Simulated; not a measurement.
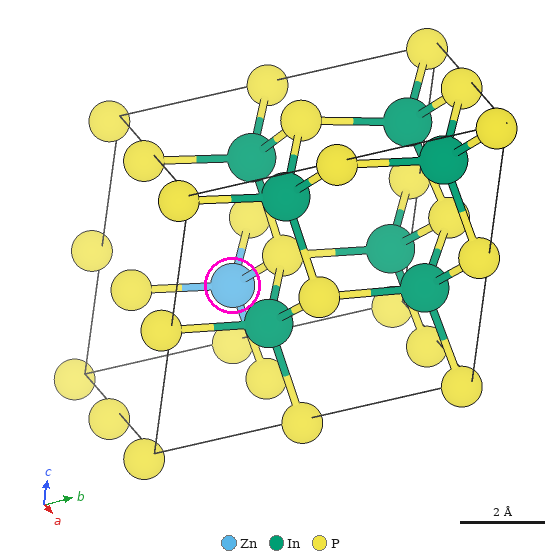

Ball-and-stick representation of a periodic structure, projected slightly off an axis. The frame is the supercell; atoms at its boundary are shown with their periodic copies. The host is InP, in a cell of 16 sites, and the cell carries a charge of -1. A ring marks the defect's site.

Question: Spot the defect.

Answer: Zinc on an indium site (a substitutional impurity). It is bonded to four P in a tetrahedral arrangement at about 2.5 Å.

The atoms were relaxed in the host's cell with the program, DFT PBE, scalar-relativistic, plane waves, PAW.

The PBE relaxation behind this (16 atoms in its input) took 54 s of wall time on 4 threads of Intel Xeon Platinum 8259CL (Skylake/Cascade Lake), with a peak memory of 1.4 GiB. The machine was shared, and the program was a development build.
